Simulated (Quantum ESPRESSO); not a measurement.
**HgS: 7 runs along one coordinate**

System: HgS (Fm-3m, 2 atoms in the cell).
Method: Kohn-Sham DFT of a periodic cell, PBEsol, PseudoDojo 0.4.1 SR PBEsol standard, no spin polarisation (Quantum ESPRESSO 7.5).

The 7 runs differ only in the geometry, by an even scaling of the cell at fixed fractional positions. The structure derives from a Materials Project entry.

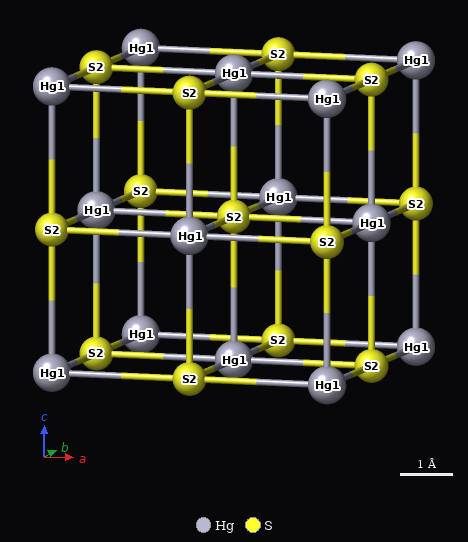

Figure 1. The structure of run 4 (ball-and-stick view of the cell 4 times as large as that of the calculation, set on its symmetry axes, seen slightly off an axis; atoms are numbered from 1 in the order of the input).

## Input of run 4
```
&CONTROL
  calculation = 'scf'
  prefix = 'pwscf'
  outdir = './tmp'
  pseudo_dir = './pseudo'
  tprnfor = .true.
  tstress = .true.
  disk_io = 'nowf'
/
&SYSTEM
  ibrav = 0
  nat = 2
  ntyp = 2
  ecutwfc = 66
  nbnd = 20
  occupations = 'smearing'
  smearing = 'fd'
  degauss = 0.00367493
/
&ELECTRONS
  conv_thr = 4d-10
  electron_maxstep = 120
  mixing_beta = 0.5
/
ATOMIC_SPECIES
Hg   200.5920 Hg.upf
S     32.0600 S.upf
CELL_PARAMETERS angstrom
   0.0000000000    2.7907650000    2.7907650000
   2.7907650000    0.0000000000    2.7907650000
   2.7907650000    2.7907650000    0.0000000000
ATOMIC_POSITIONS crystal
Hg     0.0000000000    0.0000000000    0.0000000000
S      0.5000000000    0.5000000000    0.5000000000
K_POINTS automatic
8 8 8 0 0 0
```

Command:
```bash
OMP_NUM_THREADS=1 pw.x -in pw.in > pw.out
```

Lattice vectors (Å) and fractional positions of run 4:
```
   0.000000    2.790765    2.790765
   2.790765    0.000000    2.790765
   2.790765    2.790765    0.000000
Hg  0.000000  0.000000  0.000000
S   0.500000  0.500000  0.500000
```

Run 6 differs from it as follows:
```diff
-   0.0000000000    2.7907650000    2.7907650000
-   2.7907650000    0.0000000000    2.7907650000
-   2.7907650000    2.7907650000    0.0000000000
+   0.0000000000    2.8274898036    2.8274898036
+   2.8274898036    0.0000000000    2.8274898036
+   2.8274898036    2.8274898036    0.0000000000
```

## Results, with one run withheld

| run | volume per atom (Å³) | free energy per atom, from the lowest run given (meV) | pressure (GPa) |
| --- | --- | --- | --- |
| 1 | 20.431 | 0.00 | −0.89 |
| 2 | 20.866 | 4.55 | −2.46 |
| 3 | 21.301 | 13.07 | −3.83 |
| 4 | 21.736 | 25.07 | −5.02 |
| 5 | 22.170 | 40.10 | −6.07 |
| 6 | 22.605 | ? | ? |
| 7 | 23.040 | 77.79 | −7.77 |

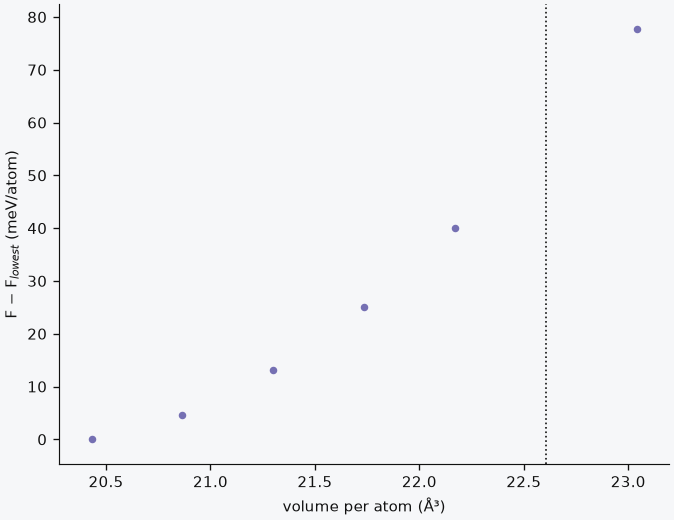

Figure 2. Free energy per atom of the runs given; the dotted line marks run 6.

Estimate the energy of run 6 from the others.

A cubic polynomial in V^(−2/3) (the Birch–Murnaghan form), fitted to the 6 runs given, misses them by at most 0.01 meV per atom. With x = V^(−2/3) − 0.12908 Å⁻², it reads F = 19.92 − 7119.1 x + 6.0067e+05 x² + 2.9455e+06 x³ (meV per atom). At run 6 it gives 57.79 meV per atom, and the run itself gives 57.79. The slope of the fit gives a pressure −dF/dV of −6.96 GPa there, and the run prints −6.98 GPa. The fit has no minimum inside this range.

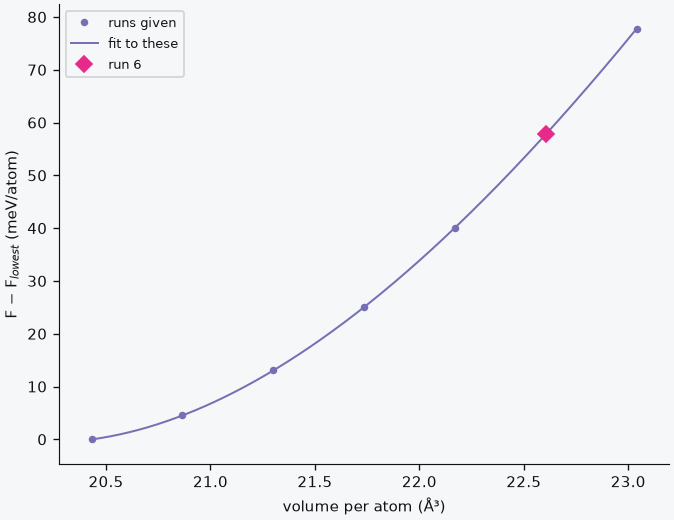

Figure 3. The fit and the withheld run.

## Some lines of the output (run 6)
```
[...]
     unit-cell volume          =     305.0912 (a.u.)^3
     number of k points=    29  Fermi-Dirac smearing, width (Ry)=  0.0037
     total energy              =    -355.10428184 Ry
     total energy              =    -355.13661184 Ry
     total energy              =    -355.14041802 Ry
     total energy              =    -355.14051188 Ry
     total energy              =    -355.14052234 Ry
     total energy              =    -355.14052268 Ry
     total energy              =    -355.14052291 Ry
     the Fermi energy is     9.4499 ev
!    total energy              =    -355.14052291 Ry
     The total energy is F=E-TS. E is the sum of the following terms:
     Computing stress (Cartesian axis) and pressure
          total   stress  (Ry/bohr**3)                   (kbar)     P=      -69.82
```

Notes: Spin–orbit coupling is left out, which matters for Hg.

Timing: 7 timed runs behind this (PBEsol single point; inputs of 2 atoms) took 25 s of wall time each, on one thread of Arm Neoverse V1. The hosts were shared with other jobs.
